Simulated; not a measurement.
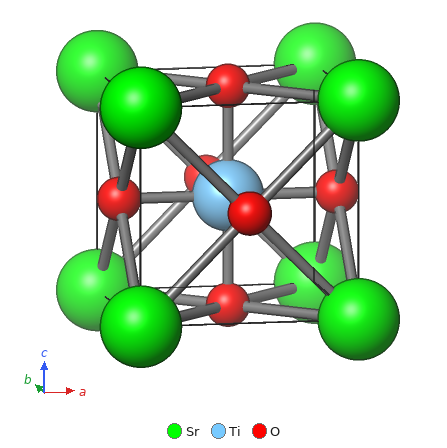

View slightly off an axis, drawn as a ball-and-stick model. The wireframe shows the conventional unit cell.

SrTiO$_{3}$, cubic perovskite, space group Pm-3m (No. 221), a = 3.907 Å, b = 3.907 Å, c = 3.907 Å, α = 90.00°, β = 90.00°, γ = 90.00°. Provenance: a structure listed in the Materials Project. Earlier steps of the study, as a rule a relaxation of our own, may have changed the cell and positions, so they can lie some per cent off the listed ones. A calculation with the program used it as input.

This one geometry was computed with an electronic-structure code (DFT, plane waves, PAW) at five levels of theory: PBE, PBE with spin-orbit coupling, HSE06, PBE0 and r2SCAN. It was relaxed beforehand with r2SCAN.

Q: Which level gives the highest pressure at this volume, and what does that say about its equilibrium volume?

A: Highest: PBE (4.1 GPa) and PBE with spin-orbit coupling (4.1 GPa), which points to the largest equilibrium volume. Lowest, with the smallest volume: HSE06 (-1.7 GPa) and PBE0 (-1.9 GPa). Levels within 0.5 GPa of each other can't be told apart.

Q: How does the band gap change with the level of theory?

A: PBE with spin-orbit coupling: a gap of 1.87 eV, indirect; PBE: a gap of 1.88 eV, indirect; r2SCAN: a gap of 2.26 eV, indirect; HSE06: a gap of 3.32 eV, indirect; PBE0: a gap of 4.07 eV, indirect.

Q: Collect the results in a table.

A:
| level | cutoff (eV) | k-mesh of the run's cell | gap (eV) | pressure (GPa) |
| --- | --- | --- | --- | --- |
| PBE | 420 | 6×6×6 | 1.88 | 4.1 |
| PBE with spin-orbit coupling | 420 | 6×6×6 | 1.87 | 4.1 |
| HSE06 | 420 | 4×4×4 | 3.32 | -1.7 |
| PBE0 | 420 | 4×4×4 | 4.07 | -1.9 |
| r2SCAN | 500 | 6×6×6 | 2.26 | 0.0 |

Gaps are taken on the k-mesh, the band path or extra points of each run.

Timing: 5 timed runs behind this (inputs of 5 atoms) took 3.1 to 41 s of wall time each (median 8.4 s), on 4 threads of AMD EPYC (Zen 3). For example: PBE band structure, 3.1 s; r2SCAN single point, 3.8 s; PBE0 single point, 40 s; HSE06 single point, 41 s. Launch command: `dft run input.yaml --threads 4 --pin off --max-ram 6451MiB --backend cpu --events-out ev --progress --plain --runs-dir out`. This isn't a like-for-like benchmark. The hosts were shared, so the times are rough. The program was a development build.
